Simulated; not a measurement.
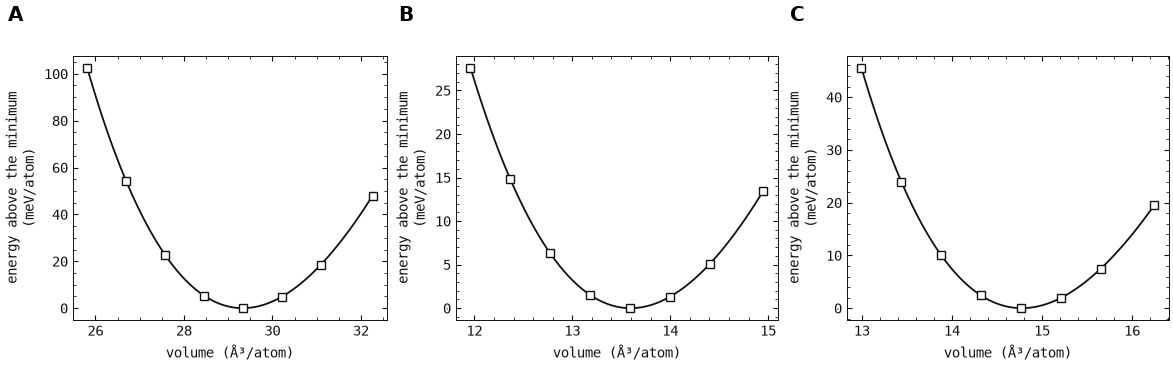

Each panel shows the energy above the minimum against volume for one of these solids: GaPO₄, P3_121 (No. 152); RbAlF₄, P4/mmm (No. 123); YTe, Fm-3m (No. 225).

Computed with an electronic-structure code: third-order Birch-Murnaghan fit to density functional energies at scaled volumes of the given relaxed cell, shape and atoms relaxed at each volume; energies count from the fitted minimum; plane waves with PAW datasets, Γ-centred k mesh. Level: PBE, no spin polarisation.

Question: Which panel belongs to which solid?

Answer: A is YTe (energy above the minimum from 0.0 meV/atom to 102.6 meV/atom, V0 29.33 Å³/atom, B0 62.1 GPa); B is GaPO₄ (energy above the minimum from 0.0 meV/atom to 27.6 meV/atom, V0 13.6 Å³/atom, B0 37 GPa); C is RbAlF₄ (energy above the minimum from 0.0 meV/atom to 45.6 meV/atom, V0 14.78 Å³/atom, B0 52.1 GPa).

Run times: 24 of the runs behind this (inputs of 2 to 18 atoms) took 3.5 to 67 s of wall time each (median 19 s), on 1 to 4 threads of Arm Neoverse V1 or Arm Neoverse V2. The hosts were shared with other jobs. The program was a development build.
